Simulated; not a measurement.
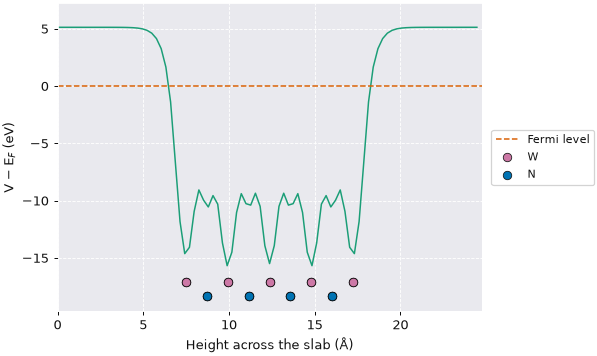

Plane-averaged electrostatic potential energy of an electron across the slab; circles at the bottom mark the heights of the atoms.

Structure: a (111) slab cut from W3N4 (Pm-3m), of composition W15N16 (not the bulk's), ended by W planes, 31 atoms in the cell.

Method: DFT PBE, scalar-relativistic, plane waves, PAW, no spin polarisation, 6×6×1 k mesh, 420 eV cutoff, cold smearing of 0.2 eV.

### Read off the work function of each face.

The work function is 5.13 eV, the same on both faces. The two vacuum levels agree, so the slab has no net dipole along its normal.

### How thick are slab and vacuum?

The outermost atoms are 9.7 Å apart, which leaves 15.0 Å of vacuum in a cell 24.7 Å high.

The atoms aren't at rest in this cell (largest force 3.1 eV/Å), so the relaxed material can differ. Spin-orbit coupling is left out, which matters for W.

Timing: the PBE single point behind this (31 atoms in its input) took 17 s of wall time on 4 threads of Intel Xeon 6975P-C (Granite Rapids), with a peak memory of 2.6 GiB. The host was shared with other jobs. The program was a development build.
